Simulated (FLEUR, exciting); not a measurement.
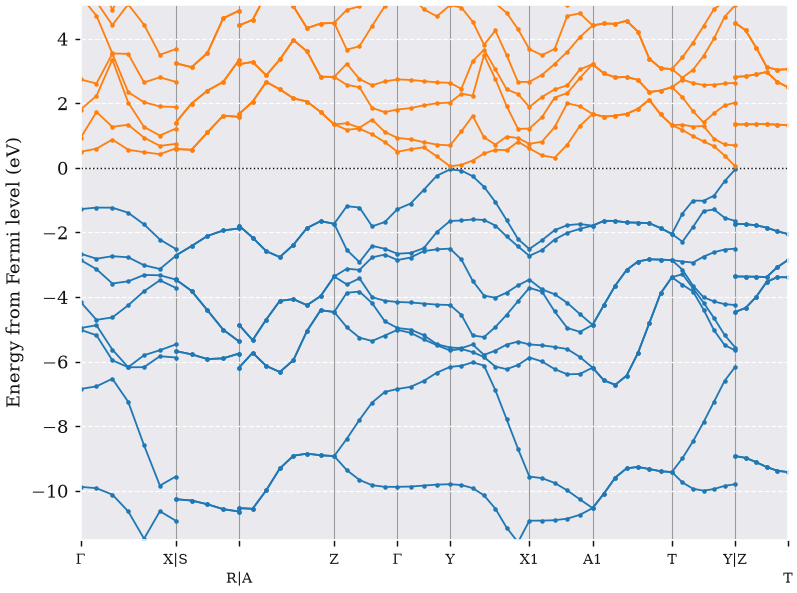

Band structure. Energies are counted from the Fermi level. The path has few k points, so lines between them are rough.

Which of these calculations gave it?
A. diamond-type Si, space group Fd-3m, 2 atoms in the primitive cell (cubic a = 5.444 Å); PBE
B. bcc Ta, space group Im-3m (No. 229), 1 atom in the primitive cell (cubic a = 3.303 Å); BLYP
C. P, space group Cmce, 4 atoms in the primitive cell (a = 5.71 Å, b = 5.71 Å, c = 4.54 Å, α = 90.00°, β = 90.00°, γ = 146.44°); PBE

C. A semiconductor. The gap along this path is 0.10 eV and direct: both edges lie at Y. It is not wide against the smearing used. The top valence level at Y is a single band, not degenerate (spin aside). The top valence band spans 2.7 eV and the lowest conduction band 2.6 eV.

Method: PBE, all-electron, no spin polarisation, no spin-orbit coupling, 8×8×6 k mesh, Fermi-Dirac smearing of 0.05 eV (FLEUR MaX-R8.1 (later development tree)).

LDA, GGA and most meta-GGA functionals understate gaps. In reduced coordinates of the cell that was run, X is (0.273, 0.273, 0), S is (0, 0.5, 0), R is (0, 0.5, 0.5), A is (0.273, 0.273, 0.5), Z is (0, 0, 0.5), Y is (−0.5, 0.5, 0), X1 is (−0.273, 0.727, 0), A1 is (−0.273, 0.727, 0.5) and T is (−0.5, 0.5, 0.5).

Wall-clock times: PBE band structure in FLEUR (2 runs, 2 to 4 atoms), 21 to 82 s each. They ran on one thread of Arm Neoverse V1 or Arm Neoverse V2. The hosts were shared with other jobs.
